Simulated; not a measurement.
A series of calculations on Zn2SeS

### A change

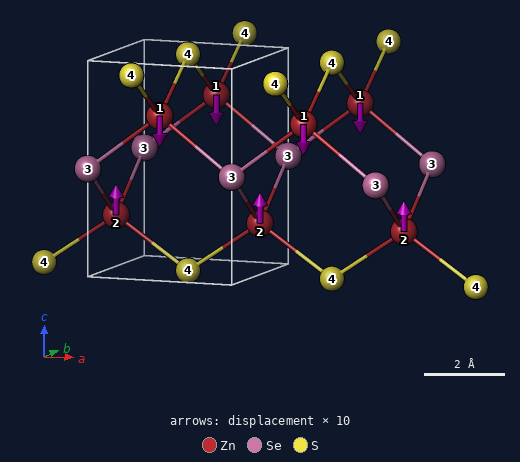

A symmetric starting cell of Zn$_{2}$SeS. The purple arrows show how the atoms are displaced (without the part that the change of the cell carries along), magnified 10 times. Besides, the cell is strained by −4.1 % along c and −1.1 % across it (volume −6.1 %). The picture is a ball-and-stick view of the cell of the calculation, repeated 2 × 1 × 1 with one cell outlined, seen slightly off an axis.

All numbers below come from DFT PBEsol, scalar-relativistic, plane waves, PAW. Set-up: plane-wave cutoff 420 eV; k-point mesh 8 × 8 × 6; occupations gaussian; smearing width 0.02 eV; no spin polarisation.

How are the atoms displaced, and what does the calculation give?

The Zn atoms are displaced by 0.08 Å relative to the cell: Zn2 0.08 Å along +c. No relaxation follows. The starting cell wasn't computed here and needn't be at equilibrium, so pressure and forces aren't due to the change alone. Among the bonded contacts that change: Se–Zn 2.435 → 2.337 Å. The space group stays P-4m2 (No. 115). The pressure is 4.0 GPa (not all of it need come from the change, since the unchanged cell can be under pressure at this level too). The principal stresses (compression positive) are 4.6 GPa along c and 3.8 GPa across it. The largest forces, 0.95 eV/Å, act on Zn1 and Zn2; on Zn1 it points along +c. The forces point straight back along the displacements (cosine −1.00).

### A change

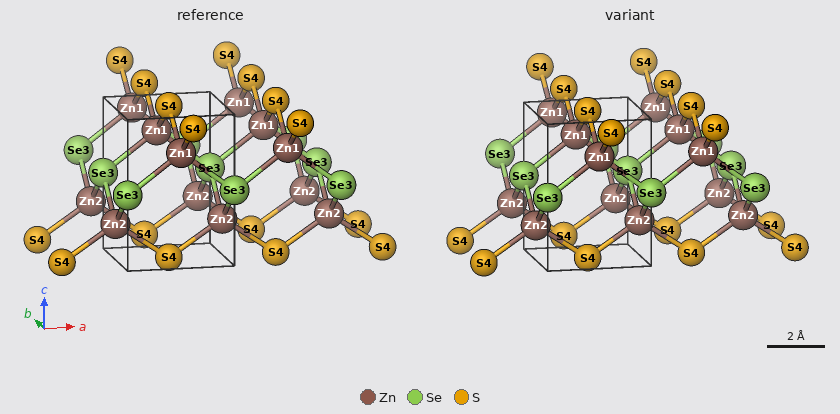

Left: a symmetric starting cell of Zn2SeS. Right: the same structure after one change, at the same scale. Style: ball-and-stick. Shown: the cell of the calculation, repeated 2 × 2 × 1 with one cell outlined, slightly off an axis.

Computed with an electronic-structure code, DFT LDA, scalar-relativistic, plane waves, PAW. Settings: plane-wave cutoff 420 eV; k-point mesh 8 × 8 × 6; occupations gaussian; smearing width 0.02 eV; no spin polarisation.

### What distinguishes the right structure from the left one?

All lengths are scaled by −3.0 % (volume −8.6 %), the atoms keeping their fractional coordinates. No relaxation follows. The starting cell wasn't computed here and needn't be at equilibrium, so pressure and forces aren't due to the change alone.

### How do the computed properties respond?

The pressure is 3.3 GPa (not all of it need come from the change, since the unchanged cell can be under pressure at this level too). The largest forces, 0.041 eV/Å, act on Zn1 and Zn2. Near-neighbour distances before and after: Se–Zn 2.435 → 2.363 Å, S–Zn 2.352 → 2.282 Å. The space group stays P-4m2 (No. 115).

### Distortion

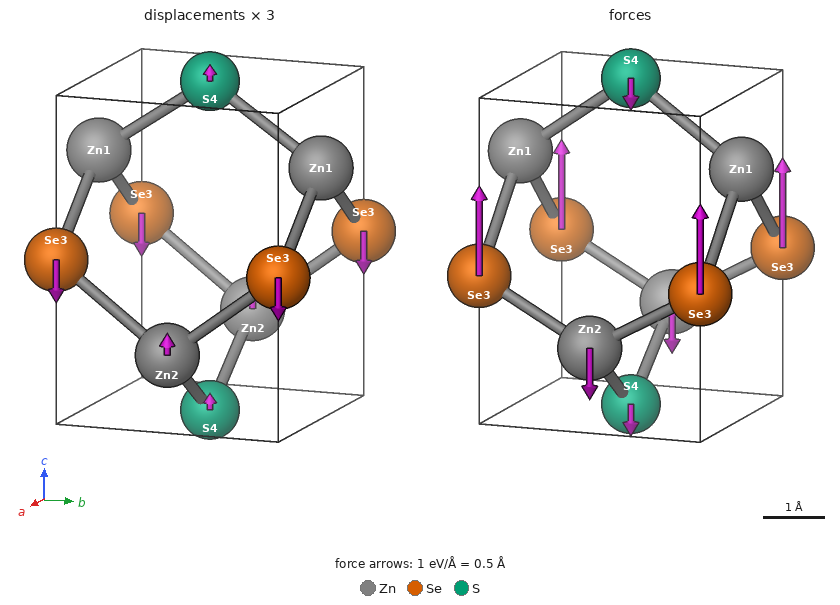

Left: a symmetric starting cell of Zn$_{2}$SeS, with purple arrows for the displacements applied to it (without the part that the change of the cell carries along). Right: the displaced structure with the computed forces. Besides, the cell is strained by +0.6 % along [2 3 0], −0.9 % along c, −1.6 % along [3 −2 0] (volume −1.9 %). The picture is a ball-and-stick view of the cell of the calculation, seen slightly off an axis.

Computed with DFT PBEsol, scalar-relativistic, plane waves, PAW. Set-up: plane-wave cutoff 420 eV; k-point mesh 8 × 8 × 6; occupations gaussian; smearing width 0.02 eV; no spin polarisation.

Where do the forces point?

Atoms are displaced by up to 0.25 Å (root mean square over those that move 0.15 Å) relative to the cell: S4 0.10 Å along +c, Se3 0.25 Å along −c, Zn2 0.13 Å along +c. No relaxation follows. The starting cell wasn't computed here and needn't be at equilibrium, so pressure and forces aren't due to the change alone. Among the bonded contacts that change: Se–Zn 2.435 → 2.223 to 2.583 Å, S–Zn 2.352 → 2.349 to 2.387 Å. The space group (tolerance 0.01 Å) goes from P-4m2 (No. 115) to P2 (No. 3). The pressure is 2.4 GPa (not all of it need come from the change, since the unchanged cell can be under pressure at this level too). The principal stresses (compression positive) are 7.9 GPa along b, 0.5 GPa along c, −1.3 GPa along a. The largest force is 3.1 eV/Å, on Se3, along +c. The forces point straight back along the displacements (cosine −1.00).

### Distortion

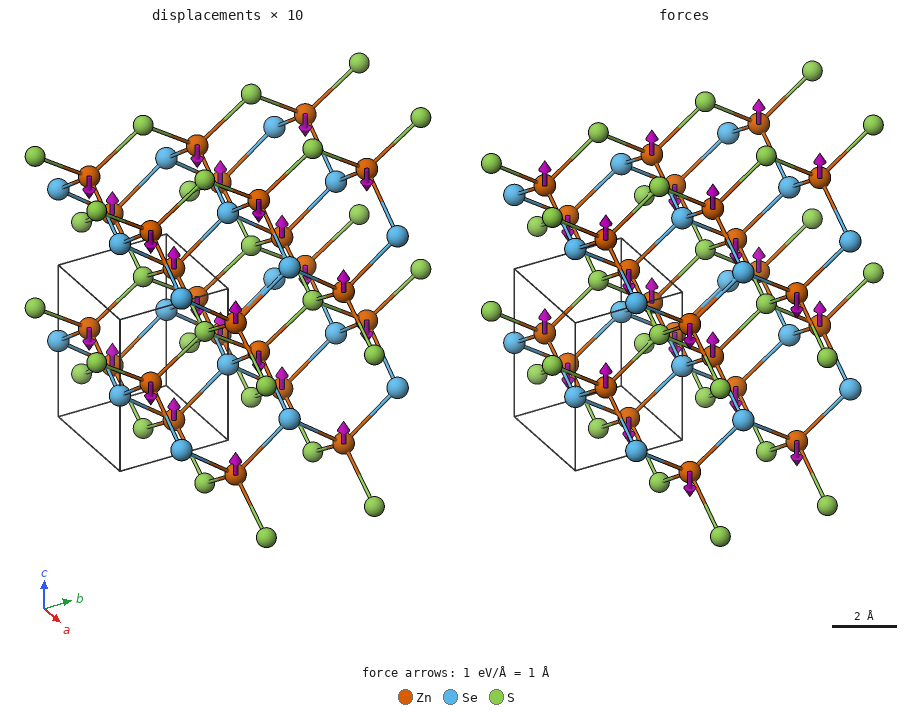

Left: a symmetric starting cell of Zn2SeS, with purple arrows for the displacements applied to it (without the part that the change of the cell carries along). Right: the displaced structure with the computed forces. Besides, the cell is strained by −2.5 % along c and −1.0 % across it (volume −4.3 %). A ball-and-stick model of the cell of the calculation, repeated 2 × 2 × 2 with one cell outlined, seen from a free direction.

Method: DFT PBEsol, scalar-relativistic, plane waves, PAW. Settings: plane-wave cutoff 420 eV; k-point mesh 8 × 8 × 6; occupations gaussian; smearing width 0.02 eV; no spin polarisation.

How do the forces relate to the distortion?

The Zn atoms are displaced by 0.08 Å relative to the cell. No relaxation follows. The starting cell wasn't computed here and needn't be at equilibrium, so pressure and forces aren't due to the change alone. The pressure is 2.5 GPa (not all of it need come from the change, since the unchanged cell can be under pressure at this level too). The principal stresses (compression positive) are 2.7 GPa along c and 2.4 GPa across it. The largest forces, 0.92 eV/Å, act on 2 Zn atoms of the calculation's cell. The forces point straight back along the displacements (cosine −1.00). Near-neighbour distances before and after: Se–Zn 2.435 → 2.351 Å, S–Zn 2.352 → 2.365 Å. The space group stays P-4m2 (No. 115).

Wall times with 4 atoms in the input: PBEsol single point (3 runs), 22 to 52 s each; LDA single point, 22 s. They ran on one thread (processor not recorded). Launch command: `dft run input.yaml --threads 1 --pin off --max-ram 1331MiB --backend cpu --events-out ev --progress --plain --runs-dir out`. The times give a sense of scale, and aren't a controlled comparison. The program was a development build.
